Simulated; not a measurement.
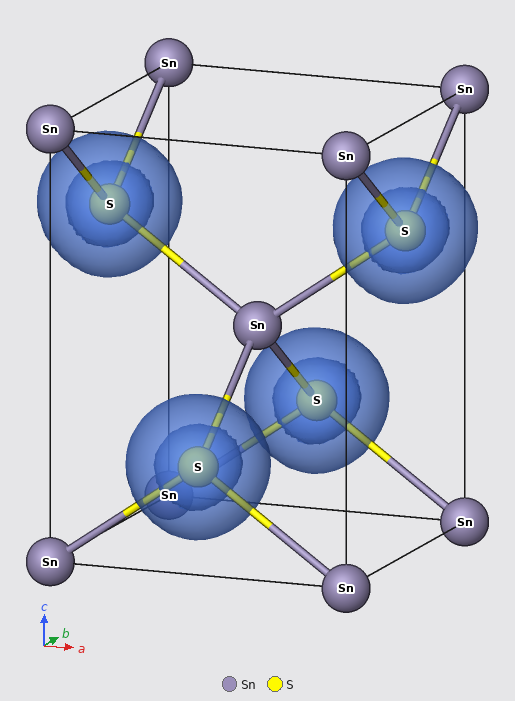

SnS. Isosurface of the electron localisation function at 0.8 (blue), seen slightly off an axis. Core shells and regions of very low density are left out. Sticks mark near contacts.

Space group I-4m2; a structure from a database of computed crystals, not necessarily the ambient phase; changed on purpose from its base cell (strain +0.0150 x Voigt [1, 1, 0, 0, 0, 0], atoms carried along).

Level of theory: DFT PBE+D3(BJ), scalar-relativistic, plane waves, PAW.

In a PAW calculation such maps are meaningful between the atoms, not at the nuclei.

```yaml
crystal:
  lattice:
    - [3.30238, -3.30238, 0.00000]
    - [3.30238, 3.30238, 0.00000]
    - [0.00000, 0.00000, 6.50715]
  atoms:
    - { symbol: Sn, position: [0.00000, 0.00000, 0.00000] }
    - { symbol: Sn, position: [0.50000, 0.50000, 0.50000] }
    - { symbol: S, position: [0.50000, 0.00000, 0.25000] }
    - { symbol: S, position: [0.00000, 0.50000, 0.75000] }
```

Q: Describe the localisation domains.

A: The ELF exceeds this value in two regions wrapped around S (the valence shell of each), counted in one cell of 4 atoms. Regions shared between cells count once. Profiles from the grid: Sn–S (2.85 Å): the ELF peaks at about 0.85 in the valence shell of S, 0.8 Å from its nucleus, and drops to about 0.30 between the two atoms.

Time and hardware: the PBE+D3(BJ) single point behind this (2 atoms in its input) took 13 s of wall time on one thread of Intel Xeon Platinum 8175M (Skylake/Cascade Lake), with a peak memory of 0.48 GiB. Launch command: `dft run input.yaml --threads 1 --pin off --max-ram 2560MiB --backend cpu --events-out ev --progress --plain --runs-dir out`. The host was shared, so the time is rough. The program was a development build.
